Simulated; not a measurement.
Zr$_{8}$CuO$_{16}$ (cell with a defect)

```
Zr O Cu
1.0
     0.00000   -7.24200    0.00000
     7.24200    0.00000    0.00000
    -3.62100    3.62100    5.28244
Zr O Cu
8 16 1
Direct
  0.94665 0.98415 0.95121
  0.50173 0.03058 0.03470
  0.00540 0.53547 0.03109
  0.46016 0.48516 0.96288
  0.48720 0.52581 0.46701
  0.98449 0.53251 0.53648
  0.48997 0.02383 0.54114
  0.97745 0.00624 0.47231
  0.50432 0.18201 0.36696
  0.88271 0.16916 0.26774
  0.38293 0.66893 0.26416
  0.99864 0.67698 0.36448
  0.68832 0.35943 0.87245
  0.10102 0.38342 0.76929
  0.60282 0.88281 0.76658
  0.17413 0.86284 0.87029
  0.82760 0.61088 0.73399
  0.33313 0.56328 0.66746
  0.82263 0.00562 0.64155
  0.33111 0.09636 0.75121
  0.14206 0.31545 0.14631
  0.62139 0.40652 0.23858
  0.10933 0.89055 0.22617
  0.64145 0.81384 0.14392
  0.23177 0.24683 0.43610
```

The SCF solution may not be the lowest one; the program warned that a starting moment wasn't kept; spin-polarised.

Level of theory: DFT PBE, scalar-relativistic, plane waves, PAW.

**What can the converged valence pseudo-density and electron localisation function tell about the bonding?**

Zr–O (2.07 Å): ρ at the midpoint is about 0.73 e/Å³; the ELF peaks at about 0.85 in the valence shell of O, 0.6 Å from its nucleus, and drops to about 0.25 between the two atoms; no shared electron pair shows on this line.
Zr–O (2.12 Å): ρ is about 0.64 e/Å³ halfway; the ELF peaks at about 0.85 in the valence shell of O, 0.6 Å from its nucleus, and drops to about 0.20 between the two atoms: no localised pair shows between them.

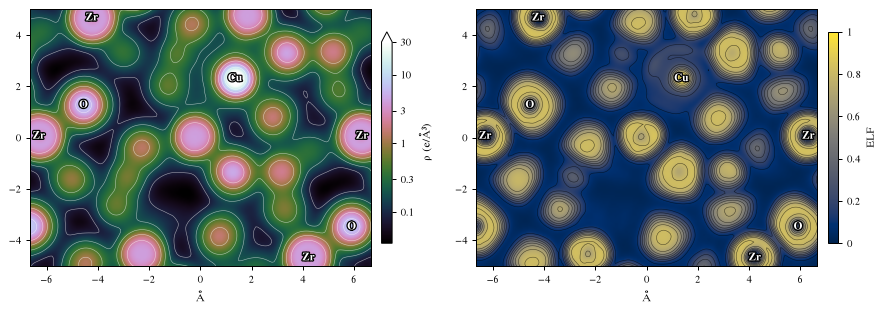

Computed valence pseudo-density and electron localisation function on the (111) plane of the calculation cell, in this order. Atoms just off the plane (Zr, 0.4 Å away and O, 0.4 Å away) can leave unmarked features too.

In a PAW calculation such maps are meaningful between the atoms, not at the nuclei.

A run of the PBE relaxation behind this (25 atoms in its input) took 3.7 min of wall time on 4 threads of AMD EPYC 9R45 (Zen 5), with a peak memory of 2.3 GiB. Launch command: `dft run input.yaml --threads 4 --pin off --max-ram 8192MiB --backend cpu --events-out ev --progress --plain --runs-dir out`. The host was shared, and the program was a development build.
